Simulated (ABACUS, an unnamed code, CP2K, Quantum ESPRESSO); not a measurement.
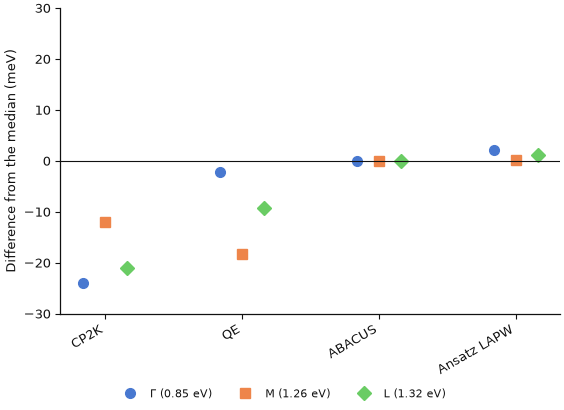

Lowest conduction level at each named k point, counted from the valence-band top at Γ, for wurtzite GaAs, space group P6_3mc, 4 atoms in the cell, volume scaled by a factor 0.94; a = 3.912 Å, c = 6.452 Å (hexagonal axes). Four programs ran PBE (no spin polarisation, no spin-orbit coupling) on the same cell and 8×8×4 k mesh. The plot shows each result less the median of the plane-wave and all-electron runs, which the legend gives. The cell is at 8 GPa in unnamed-code LAPW.

> What spread should one expect between these programs?

The plane-wave and all-electron programs (unnamed-code LAPW, ABACUS and Quantum ESPRESSO) agree within 19 meV at these points; their potentials differ as well, also in the shells treated as valence. CP2K departs by up to −24 meV (at Γ).

| program | kind | valence electrons | Γ (eV) | M (eV) | L (eV) |
| --- | --- | --- | --- | --- | --- |
| CP2K | local basis | 36 | 0.830 | 1.249 | 1.303 |
| Quantum ESPRESSO | plane waves | 36 | 0.852 | 1.243 | 1.315 |
| ABACUS | plane waves | 56 | 0.854 | 1.261 | 1.324 |
| unnamed-code LAPW | all-electron | – | 0.856 | 1.261 | 1.325 |

Settings. POTENTIAL_UZH As GTH-PBE-q5, Ga GTH-PBE-q13; TZVP-MOLOPT-PBE-GTH basis, Fermi-Dirac smearing of 0.05 eV (CP2K). SSSP 1.3 efficiency PBE, 952 eV cutoff, Fermi-Dirac smearing of 0.05 eV (Quantum ESPRESSO). PseudoDojo NC SR 0.4.1 PBE standard, 1143 eV cutoff, Fermi-Dirac smearing of 0.05 eV (ABACUS 3.10.1). all-electron LAPW, Fermi-Dirac smearing of 0.05 eV (unnamed code).

Spin-orbit coupling is left out, which matters for As. LDA, GGA and most meta-GGA functionals understate gaps. The usual form of GaAs is zincblende. CP2K: the basis of atomic orbitals isn't converged, which shifts gaps and empty levels.

Wall time with 4 atoms in the input: PBE single point in the unnamed code, 37 s on 2 threads. The hosts were shared with other jobs. The unnamed code was a development build. Quantum ESPRESSO was version 7.5.
